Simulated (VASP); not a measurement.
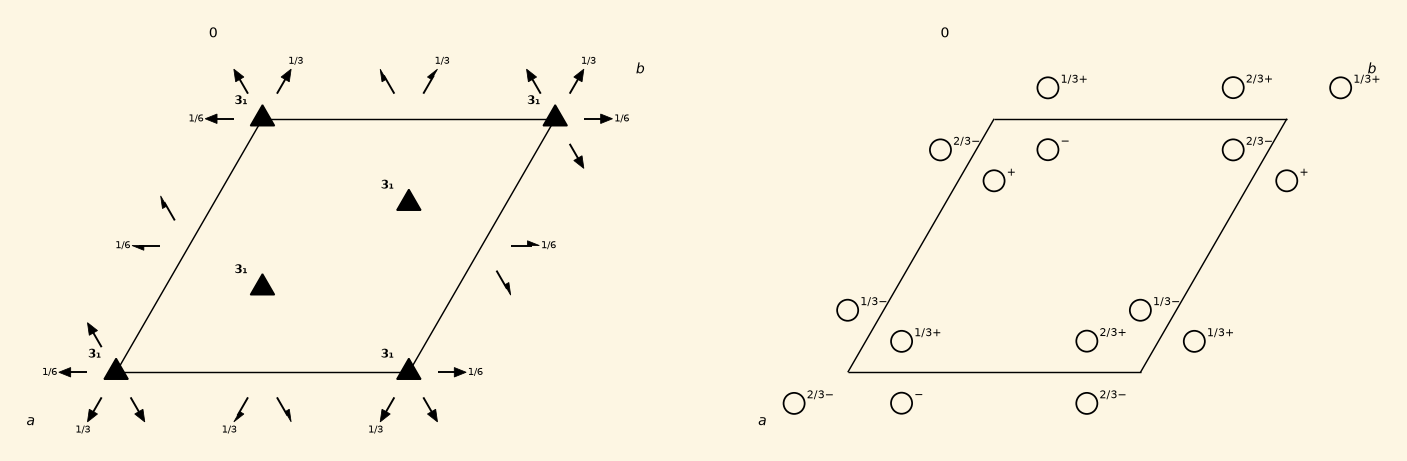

Symmetry elements (left) and general positions (right) of a space group, projected down c, computed from the operations of a computed or model structure of composition SiO2.

Symbols follow the International Tables: origin at the upper left, the third axis towards the viewer; heavy, dashed, dotted, dash-dotted and dash-dot-dot lines are mirror, in-plane glide, out-of-plane glide, diagonal (n; with arrows d) and double (e) glide planes seen edge on; arrows at the rim are 2 (full head) and 2₁ (half head) axes in the plane; the corner sign is a plane parallel to the page; fractions are heights. Handed screw axes carry their printed symbol instead of tails.

A circle is a general position, a comma marks the mirror image, + and − with a fraction give the height (along the projection axis: ½+ is ½ plus the coordinate, − is its negative), and a split circle stands for two positions above each other.

Q: Which space group is it?

A: P3_121 (No. 152); primitive trigonal (hexagonal lattice), point group 32, 6 general positions a cell.

Q: List the elements shown.

A: 3₁ axes along c at (0, 0), (1/3, 2/3), (2/3, 1/3); 2 axes along [1 1 0] at height 0; 2 axes along a at height 1/3; 2 axes along b at height 1/6; 2₁ axes along [1 1 0] at height 0; 2₁ axes along a at height 1/3; 2₁ axes along b at height 1/6. Heights repeat every half period; positions are (a, b) fractions, modulo 1.

Q: Write the general positions (in any order).

A: x, y, z; −y, x−y, z+1/3; −x+y, −x, z+2/3; y, x, −z; x−y, −y, −z+2/3; −x, −x+y, −z+1/3

Cost: the PBE single point behind this (9 atoms in its input) took 89 s of wall time on one MPI rank of Intel Xeon Platinum 8488C (Sapphire Rapids). Launch command: `mpirun -np 1 vasp_std > vasp.out`. The host was shared, so the time is rough.
